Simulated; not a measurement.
Run report: NaCoO$_{2}$, band-structure calculation (part 2 of 2)

The same run, continued: NaCoO$_{2}$ (4 atoms in the cell); DFT, PBE0, plane waves, PAW, no spin polarisation; cutoff 420 eV, 8×8×8 k-mesh, fixed occupations. The structure derives from a Materials Project entry. The geometry comes from this level: r2SCAN.

Geometry of the input (Å; fractional positions):
```
1.4408  0.8318  5.1602
-1.4408  0.8318  5.1602
0.0000  -1.6636  5.1602
Na 0.0000  0.0000  0.0000
Co 0.5000  0.5000  0.5000
O  0.2302  0.2302  0.2302
O  0.7698  0.7698  0.7698
```

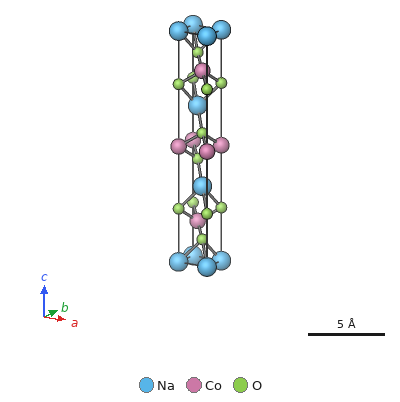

Figure 1. The structure (ball-and-stick view of the cell 3 times as large as that of the calculation, set on its symmetry axes, seen slightly off an axis).

```
hybrid outer 3: dexx = +1.954e-8 eV, tail = 4.27e-10 eV, Δε = 4.80e-4 eV (about 2.77e-5 eV left of the loop's levels), ΔF = 2.17e-4 eV/Å (tail 6.96e-5)
NSCF: frozen V_eff on 11 k-points
hybrid SCF converged: 3 outer / 20 inner (+2 warm-up), last move |dexx| = 1.95e-8 eV, tail = 4.27e-10 eV
Stability not checked: this state was not tested for a lower state beside it, because the functional holds exact exchange (a hybrid, or Hartree-Fock), whose exchange loop this test does not read (fock_operator; see scf.lower_state_search)
Free energy (F): -7746.656812 eV
Frozen-core exchange: fock
Harris-Foulkes:  -7746.656812 eV  (|F-HF|=5.46e-11)
Internal energy: -7746.656812 eV  (E = F + TS)
E sigma→0 (E₀):  -7746.656812 eV
Fermi energy:    8.335085 eV
--- Per-component energies (eV) ---
  E_band       = -626.538838
  E_kinetic    = 925.721275
  E_local      = -5393.638602  (includes V_loc(G=0)·N_el)
  E_nonlocal   = 663.451844
  E_hartree    = 2170.348772
  E_xc         = -266.887882
  E_vxc        = -342.546178  (∫ρ·V_xc dr)
  E_exx        = -182.847845  (= α·E_x^exact, valence–valence)
  E_paw        = -1986.684502  (= ΣΔE_a)
  E_vpaw       = -454.533713  (= ΣTr[D̂ρ^β])
  E_aug_tail   = 0.004770  (compensation charges beyond the density's cutoff)
  E_ewald      = -3675.824624
  E_core_change = -0.300018  (= ΣΔE_core)
  E_smearing   = -0.000000  (= −TS)
  E_closure    = -0.000000  (closes the sum)
  Σ components = -7746.656812   (vs F -7746.656812, Δ=0.00e0)
--- Forces (eV/Å), atoms counted from 1 ---
  atom   1  Na    -0.00000000     0.00000000     0.00000000
  atom   2  Co    -0.00000000     0.00000000     0.00000000
  atom   3  O      0.00000000    -0.00000000    -0.19318855
  atom   4  O      0.00000000     0.00000000     0.19318855
  max |Σ_I F_I| component: 4.63e-18 eV/Å
--- Stress (GPa, compression-positive) ---
       -2.311058       0.000000       0.000000
        0.000000      -2.311058      -0.000000
        0.000000      -0.000000       0.194314
  P = ⅓ Tr σ = -1.4759 GPa (-14.759 kbar)
--- Band table (eV; the first three rows and the last of 65) ---
  k-point 0: bands = ["-91.4456", "-53.0560", "-53.0560", "-52.9229", "-45.2330", "-15.5167", "-15.2929", "-15.2929", "-12.0592", "-9.9774", "2.0982", "3.9785", "3.9785", "6.7625", "6.7625", "7.1811", "7.5427", "7.5427", "7.8520", "14.2998", "14.2998", "16.0028", "20.2066", "22.5539"]
  k-point 1: bands = ["-91.4448", "-53.0646", "-53.0580", "-52.9216", "-45.2275", "-15.4940", "-15.3522", "-15.3031", "-11.8536", "-9.9941", "2.3664", "3.6771", "4.1213", "6.0161", "6.3009", "7.2399", "7.3943", "7.7951", "8.0495", "13.8709", "14.2503", "16.7179", "20.9244", "22.8806"]
  k-point 2: bands = ["-91.4429", "-53.0853", "-53.0627", "-52.9177", "-45.2143", "-15.4890", "-15.4359", "-15.3278", "-11.3347", "-10.0332", "2.8815", "3.3212", "4.4716", "4.5007", "5.7126", "6.9590", "7.4762", "7.8237", "8.0411", "13.4140", "14.2070", "18.2719", "21.7975", "23.7235"]
  k-point 64: bands = ["-91.4457", "-53.0561", "-53.0561", "-52.9231", "-45.2330", "-15.5636", "-15.2929", "-15.2929", "-11.7640", "-10.2883", "2.7838", "4.0014", "4.0014", "5.8477", "6.7717", "6.7717", "7.4751", "7.4751", "8.1070", "14.3473", "14.3473", "17.8377", "19.2518", "21.5160"]
```

File bands.tsv:
```
# k_distance	band_0	band_1	band_2	band_3	band_4	band_5	band_6	band_7	band_8	band_9	band_10	band_11	band_12	band_13	band_14	band_15	band_16	band_17	band_18	band_19	band_20	band_21	band_22	band_23
# fermi_ev = 8.335085
# lock_threshold_ev = 1e-6
# [0, 0, 0] at k_distance = 0.000000
# [0.5, 0.5, 0.5] at k_distance = 0.608815
# [0.8160097774, 0.1839902226, 0.5] at k_distance = 1.986948
# [0.5, -0.1839902226, 0.1839902226] at k_distance = 2.413397
# [0.5, 0, 0] at k_distance = 3.215786
# [0.3419951113, -0.3419951113, 0] at k_distance = 3.989326
# [0.6580048887, 0, 0.3419951113] at k_distance = 4.400442
# [0.5, 0, 0.5] at k_distance = 5.089509
# [0.369792, 0.369792, -0.458333] at k_distance = 8.029337
# [0.239583, 0.239583, -0.494792] at k_distance = 8.294362
# [0.3, 0.3, -0.5] at k_distance = 8.466131
# levels_relative_to = fermi_ev
# free_energy_ev = -7746.656812
# largest_residual_norms_ev = 3.525e-4 1.222e-4 1.236e-4 1.006e-4 1.443e-4 4.394e-4 4.437e-4 5.068e-4 2.595e-4 2.572e-4 1.084e-3 1.429e-3 1.523e-3 2.403e-3 3.033e-3 1.160e-3 2.212e-3 2.762e-3 2.026e-3 1.344e-3 1.710e-3 9.545e-4 1.243e-3 1.566e-3
0.000000	-99.780636	-61.391062	-61.391062	-61.258031	-53.568129	-23.851769	-23.627946	-23.627946	-20.394235	-18.312480	-6.236844	-4.356629	-4.356629	-1.572596	-1.572596	-1.153943	-0.792338	-0.792338	-0.483067	5.964695	5.964695	7.667722	11.871495	14.218776
0.608815	-99.780747	-61.391214	-61.391214	-61.258176	-53.568059	-23.898708	-23.628005	-23.628005	-20.099081	-18.623361	-5.551264	-4.333733	-4.333733	-2.487349	-1.563403	-1.563403	-0.859970	-0.859970	-0.228097	6.012252	6.012252	9.502636	10.916691	13.180894
1.986948	-99.774617	-61.434551	-61.428285	-61.246033	-53.526004	-23.893729	-23.853340	-23.674184	-18.566310	-18.513562	-5.466228	-5.352266	-4.809821	-3.144716	-2.986146	-2.709439	-1.555501	-0.698772	-0.567948	5.525074	5.551853	12.766592	13.271217	16.626236
2.413397	-99.774617	-61.434551	-61.428285	-61.246033	-53.526004	-23.893729	-23.853340	-23.674184	-18.566310	-18.513562	-5.466228	-5.352266	-4.809821	-3.144716	-2.986146	-2.709439	-1.555501	-0.698772	-0.567948	5.525074	5.551853	12.766592	13.271217	16.626236
3.215786	-99.775288	-61.449959	-61.404512	-61.247297	-53.530512	-24.000121	-23.697627	-23.690250	-18.703619	-18.576287	-6.428082	-4.743011	-3.802299	-3.725422	-2.417220	-2.399474	-1.238740	-1.170332	-0.753477	5.524088	5.947519	12.727475	12.852274	14.423777
3.989326	-99.774615	-61.433155	-61.429930	-61.245997	-53.525867	-23.884913	-23.863722	-23.673528	-18.543009	-18.531038	-5.470838	-5.270865	-4.900066	-3.100482	-2.977122	-2.770998	-1.569128	-0.650890	-0.603880	5.516256	5.552002	12.883766	13.197009	16.625091
4.400442	-99.774615	-61.433155	-61.429930	-61.245997	-53.525867	-23.884913	-23.863722	-23.673528	-18.543009	-18.531038	-5.470838	-5.270865	-4.900066	-3.100482	-2.977122	-2.770998	-1.569128	-0.650890	-0.603880	5.516256	5.552002	12.883766	13.197009	16.625091
5.089509	-99.775287	-61.449893	-61.404457	-61.247365	-53.530527	-23.998702	-23.697576	-23.691846	-18.664972	-18.607806	-6.649777	-4.826377	-3.731790	-3.585888	-2.410976	-2.057706	-1.238424	-1.208528	-0.833735	5.687153	5.957995	11.159077	13.051924	14.889936
8.029337	-99.779271	-61.406558	-61.394671	-61.255399	-53.558157	-23.839406	-23.730027	-23.646464	-19.832269	-18.533966	-5.324706	-5.008575	-4.078350	-2.888259	-2.292930	-1.536955	-1.166794	-0.497246	0.011177	5.163740	5.913547	10.092221	12.199633	14.560445
8.294362	-99.777730	-61.423359	-61.398502	-61.252334	-53.547477	-23.838555	-23.775049	-23.666301	-19.527612	-18.436127	-5.612103	-4.823603	-3.908784	-3.813920	-2.675661	-1.434670	-1.070494	-0.544867	-0.173303	4.894086	5.875569	10.655765	13.264716	15.600513
8.466131	-99.778817	-61.411297	-61.395764	-61.254528	-53.555116	-23.819465	-23.760780	-23.652126	-19.765553	-18.487448	-5.419026	-4.975260	-4.001760	-3.231070	-2.428604	-1.343221	-1.199552	-0.478130	-0.024474	5.015219	5.891492	10.179020	12.609330	14.930224
```

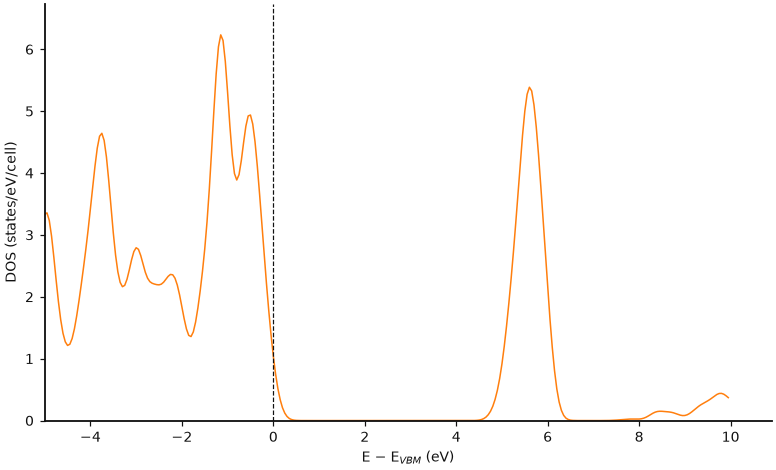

Figure 2. Density of states (the curve is built from the levels of the k mesh with Gaussians 0.4 eV wide, which also blur the band edges), with energies from the valence-band top. There is a gap of 4.90 eV on the k-point mesh. Small ripples come from the finite k-point mesh.

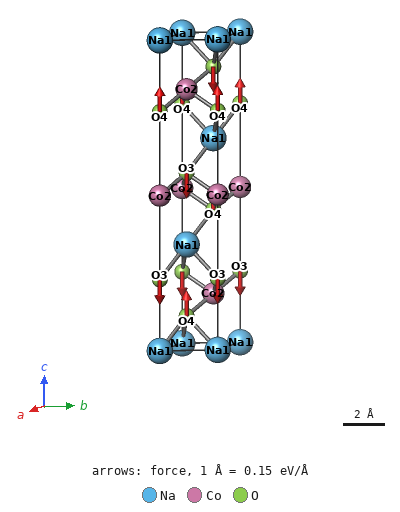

Figure 3. Forces on the atoms as red arrows (ball-and-stick view of the cell 3 times as large as that of the calculation, set on its symmetry axes, seen slightly off an axis; atoms are numbered from 1 in the order of the input). The largest act on O3, O4 (0.19 eV/Å). The geometry is not a stationary point of this energy.

Results in brief:

- outcome: converged
- space group (tolerance 0.01 Å): R-3m (166)
- electrons treated: 38
- free energy: −7746.6568 eV
- Fermi energy: 8.335 eV
- gap on the k-point mesh: 4.90 eV
- pressure: −1.48 GPa
- largest force (length of the vector): 0.193 eV/Å
- wall time: 4.7 min (CPU time 8.9 min)
- peak memory: 1.8 GiB

The program warns: the exchange loop's threshold is looser than advised for the stress; the SCF threshold is looser than advised for the printed stress.

Hardware used: 2 threads of Arm Neoverse V1. The host was shared, and the program was a development build.
